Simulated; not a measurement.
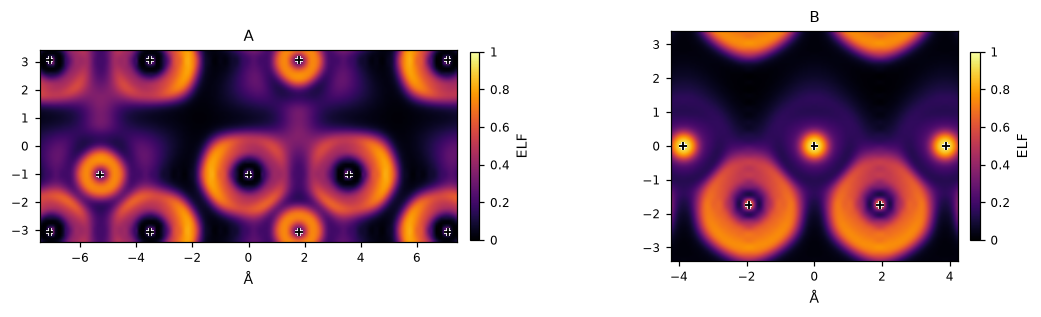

The electron localisation function of 2 systems, each on a plane through atoms (crosses mark nuclei in the plane).

Method: DFT, PBE, plane waves, PAW.

System 1: Te2Mo, the (110) plane of the conventional cell. Space group P6₃/mmc; a cell that goes back to a database of computed crystals (as listed there, or changed since), not necessarily the ambient phase; started from the database structure prototype, which need not be the ambient phase; computed without spin polarisation.

```
Te Mo
1.0
     3.54213    0.00000    0.00000
    -1.77107    3.06758    0.00000
     0.00000    0.00000   14.17628
Te Mo
4 2
Direct
  0.33333 0.66667 0.12340
  0.66667 0.33333 0.62342
  0.66667 0.33333 0.87660
  0.33333 0.66667 0.37658
  0.33333 0.66667 0.75001
  0.66667 0.33333 0.24999
```

System 2: CuI, the (010) plane of the conventional cell. Space group P4/nmm; a cell that goes back to a database of computed crystals (as listed there, or changed since), not necessarily the ambient phase; started from the database structure prototype, which need not be the ambient phase; changed on purpose from its base cell (hydrostatic strain -4.2%); computed pressure about 7 GPa in this cell; computed without spin polarisation.

```
Cu I
1.0
     3.88561    0.00000    0.00000
     0.00000    3.88561    0.00000
     0.00000    0.00000    6.08043
Cu I
2 2
Cartesian
  1.9428 1.9428 0.0000
  0.0000 0.0000 0.0000
  1.9428 0.0000 1.7372
  0.0000 1.9428 4.3432
```

Question: Which map belongs to which system?

Answer: Panel A is system 1, Te2Mo: the plane holds Te and Mo. Te–Mo (2.72 Å): the ELF is about 0.55 at the midpoint. Panel B is system 2, CuI: the plane holds Cu and I. Cu–I (2.61 Å): the ELF is about 0.50 at the midpoint.

Of two timed runs behind this (PBE single point; inputs of 4 to 6 atoms), the shorter needed 2.8 s of wall time and the longer 6.7 s, on 4 threads of Intel Xeon Platinum 8259CL (Skylake/Cascade Lake) or Intel Xeon at 2.7 GHz. Launch command: `dft run input.yaml --threads 4 --pin off --max-ram 4608MiB --backend cpu --events-out ev --progress --plain --runs-dir out`. The hosts were shared with other jobs. The program was a development build.
